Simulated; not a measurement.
SnSe

```
CELL_PARAMETERS angstrom
4.28533 0.00000 0.00000
0.00000 4.28533 0.00000
0.00000 0.00000 10.99069
ATOMIC_POSITIONS crystal
Sn 0.50000 0.00000 0.37663
Sn 0.00000 0.50000 0.62337
Se 0.50000 0.00000 0.62059
Se 0.00000 0.50000 0.37941
```

Space group P4/nmm; a cell that goes back to a database of computed crystals (as listed there, or changed since), not necessarily the ambient phase.

The calculation used an electronic-structure code, DFT r2SCAN, scalar-relativistic, plane waves, PAW.

The density is the valence pseudo-density of a PAW calculation; it isn't the true density close to the nuclei.

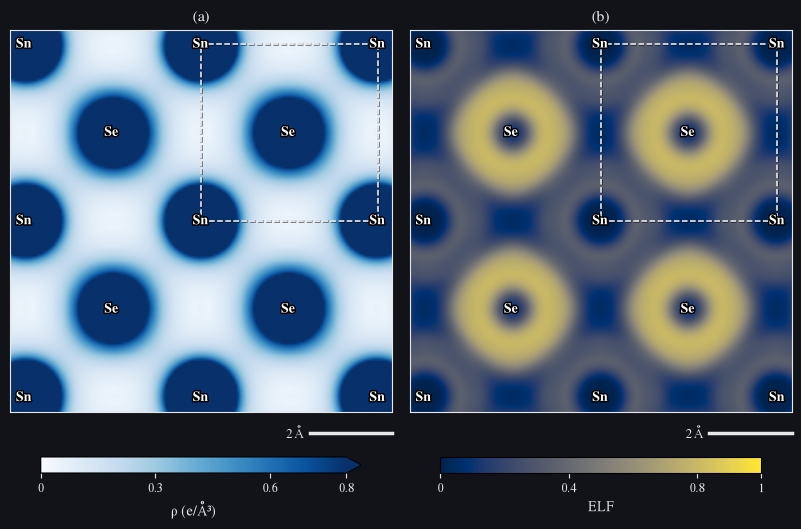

Figure 1. (a) valence charge density (pseudo); (b) ELF on the (001) plane of the conventional cell.

What does the map show?

- The section cuts through Sn and Se sites.
- Sn–Se (3.03 Å): the density is about 0.22 e/Å³ at the midpoint; the ELF is about 0.40 at the midpoint and 0.30 at its lowest between the atoms.
- Between the atoms the lowest density in this plane is 0.05 e/Å³.

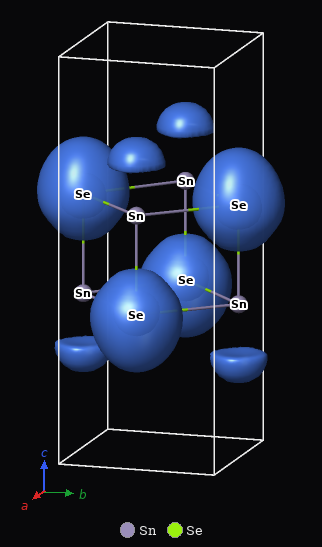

Figure 2. Isosurface of the ELF at 0.7 (blue), seen slightly off an axis. Core shells and regions of very low density are left out. Sticks mark near contacts.

Identify the bonds, lone pairs and shells in this picture.

At this value the surface marks out two lobes on Sn, pointing away from the bonds (lone pairs) and two regions wrapped around Se (the valence shell of each), counted in one cell of 4 atoms. Any copies at cell faces, edges or corners count once. Profiles from the grid: Sn–Se (2.68 Å): the ELF is about 0.60 at the midpoint.

Does the calculation give a band gap?

It is gapped, with a Kohn–Sham gap of 1.8 eV on the k-point mesh (the band edges may lie off the mesh, which would make the gap smaller).

The r2SCAN single point behind this (4 atoms in its input) took 9.2 s of wall time on 2 threads of Intel Xeon 6975P-C (Granite Rapids), with a peak memory of 0.92 GiB. Command: `dft run input.yaml --threads 2 --pin off --max-ram 5120MiB --backend cpu --events-out ev --progress --plain --runs-dir out`. The host was shared, so the time is rough. The program was a development build.
